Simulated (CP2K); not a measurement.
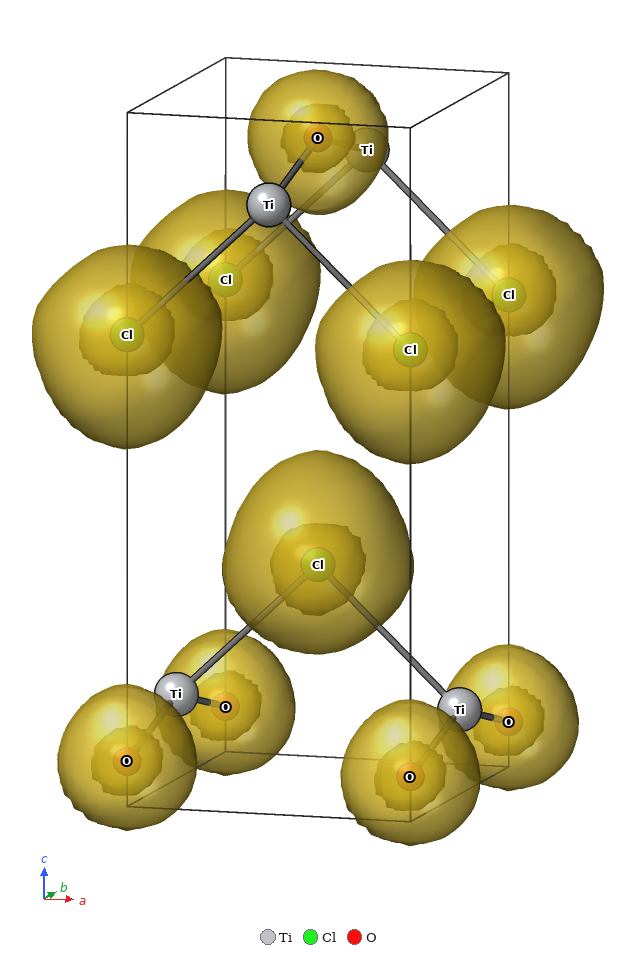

*TiClO. Isosurface of the electron localisation function at 0.75 (yellow), seen slightly off an axis. Only the valence region is drawn (cores and ρ < 0.01 e/Å³ removed). Sticks mark near contacts.*

Space group Pmmn; not relaxed (largest force 1.8 eV/Å).

Level of theory: Kohn-Sham DFT of a periodic cell, PBEsol, GTH-PBE with UZH-DZVP basis in CP2K 2026.2.

In a pseudopotential calculation such maps are meaningful between the atoms, not at the nuclei.

What do the ELF domains correspond to?

At this value the surface marks out two regions wrapped around Cl (the valence shell of each) and two regions wrapped around O (the valence shell of each), counted in one cell of 6 atoms. Any copies at cell faces, edges or corners count once.

Values along the shortest contacts:
Ti–O (1.95 Å): the ELF peaks at about 0.85 in the valence shell of O, 0.5 Å from its nucleus, and is about 0.20 at the midpoint: no shared electron pair shows on this line. Ti–Cl (2.32 Å): the ELF peaks at about 0.85 in the valence shell of Cl, 0.8 Å from its nucleus, and is about 0.40 at the midpoint.

The CP2K run behind this (6 atoms in its input) took 25 s on 4 MPI ranks of Arm Neoverse V1. The command was `OMP_NUM_THREADS=1 mpirun -n 4 cp2k.psmp -i ticlo_charges.inp -o ticlo_charges.out`. The host was shared, so the time is rough.
